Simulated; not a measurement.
Zr$_{16}$CO$_{32}$ (cell charge +3, with a compensating background) (cell with a defect), 49 atoms, a = 8.98 Å, b = 8.98 Å, c = 8.98 Å, α = 107.28°, β = 110.35°, γ = 110.81°.

Spin-polarised.

Computed with DFT PBE, scalar-relativistic, plane waves, PAW.

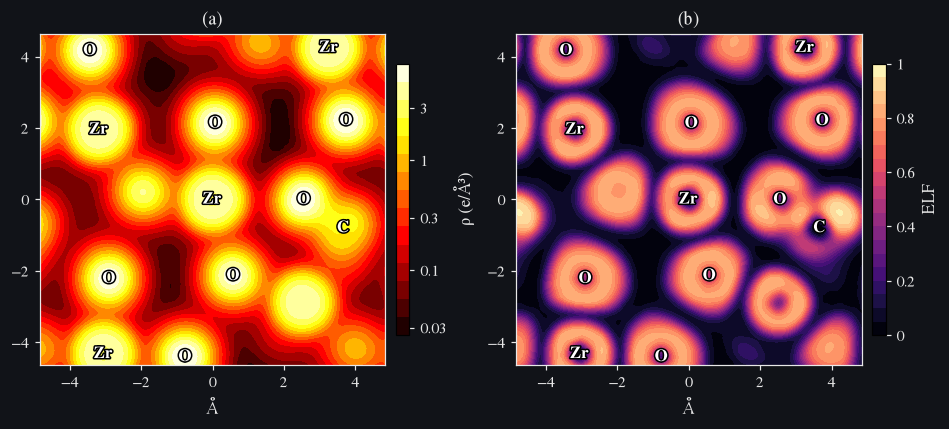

Zr$_{16}$CO$_{32}$ (cell charge +3, with a compensating background) (cell with a defect). (a) valence pseudo-density; (b) ELF on the (100) plane of the calculation cell.

Question: What do the fields say about this system?

Answer:
- The section cuts through Zr, O and C sites.
- Atoms just off the plane (Zr, 0.3 Å away and O, 0.5 Å away) can leave unmarked features too.
- C–O (1.36 Å): ρ at the midpoint is about 2.4 e/Å³; the ELF peaks at about 0.85 between the atoms (a polar covalent bond).
- Zr–O (2.10 Å): ρ is about 0.68 e/Å³ halfway; the ELF peaks at about 0.85 in the valence shell of O, 0.6 Å from its nucleus, and drops to about 0.20 between the two atoms; no shared electron pair shows on this line.
- Zr–O (2.13 Å): the density is about 0.63 e/Å³ at the midpoint; the ELF peaks at about 0.85 in the valence shell of O, 0.6 Å from its nucleus, and drops to about 0.20 between the two atoms; no shared electron pair shows on this line.
- Between the atoms the lowest density in this plane is 0.03 e/Å³.
- The features right at Zr lie inside the PAW spheres, where the map follows smoothed inner orbitals and isn't to be read closely.

Cost: the PBE relaxation behind this (49 atoms in its input) took 16 min (wall time) on 4 threads of Intel Xeon Platinum 8375C (Ice Lake), with a peak memory of 3.1 GiB. The command was `dft run input.yaml --threads 4 --pin off --max-ram 10240MiB --backend cpu --events-out ev --progress --plain --runs-dir out`. The host was shared with other jobs. The program was a development build.
